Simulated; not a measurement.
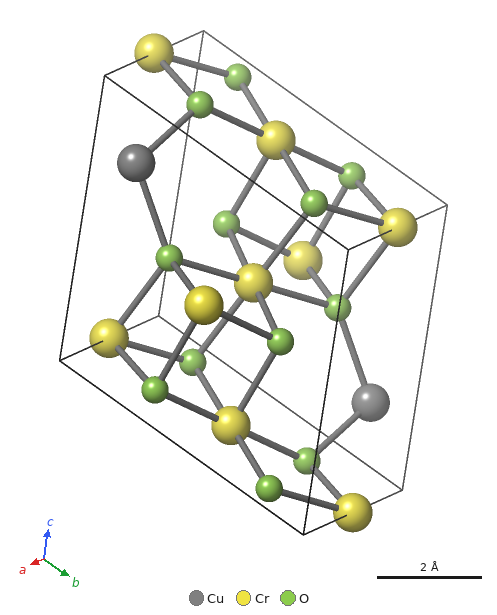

The structure above is drawn in ball-and-stick style and viewed slightly off an axis. The lines enclose the simulation cell; boundary atoms appear with their images.

```xyz
14
Lattice="-3.0521 3.0521 3.9396 3.0521 -3.0521 3.9396 3.0521 3.0521 -3.9396" Properties=species:S:1:pos:R:3 pbc="T T T"
Cu    3.0521   -1.5260    2.9547
Cu    0.0000    4.5781    0.9849
Cr    3.0521    0.0000    0.0000
Cr    1.5260    1.5260    1.9698
Cr    0.0000    0.0000    3.9396
Cr    4.5781    1.5260    1.9698
O     0.0000    2.8519    1.9540
O     1.7262    1.5260   -0.0158
O     0.0000    0.2002    1.9540
O     4.3779    1.5260   -0.0158
O     3.0521    0.2002    1.9856
O    -1.3258    1.5260    3.9554
O     3.0521    2.8519    1.9856
O     1.3258    1.5260    3.9554
```

Computational set-up: unnamed code, DFT, PAW plane waves, PBE+U, an energy cutoff of 420 eV, 4×4×4 k-mesh, Fermi-Dirac smearing of 0.1 eV, U_eff = 6.70 eV on Cr d, U_eff = 2.81 eV on Cu d, collinear spins.

**Which magnetic order comes out?**

In the lowest state found: ferrimagnetic (within this cell). Site moments: 4 Cr +2.5 μB and 2 Cu −0.6 μB. The net spin moment of the whole cell is 10.0 μB, including what lies between the atoms and on sites without an arrow.

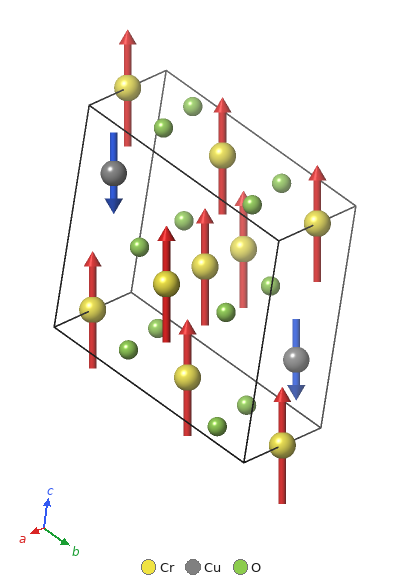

Arrows are the site magnetic moments above 0.25 μB (those induced on non-metal atoms are left out); longer means larger, and red and blue are up and down (without spin-orbit coupling the axis itself is arbitrary).

Note that this is a measured structure from the Crystallography Open Database, scaled to 103.5 % of the listed volume, and that it hasn't been relaxed. It was run through an electronic-structure code as a DFT input.

At this level of theory the cell isn't at rest (compressed, at 4 GPa), so its distances can differ from those at equilibrium, the more so the softer the solid, and its magnetic state may change on relaxation.

The run behind this (14 atoms in its input) took 3.9 min on 2 threads (processor not recorded). The program was a development build.
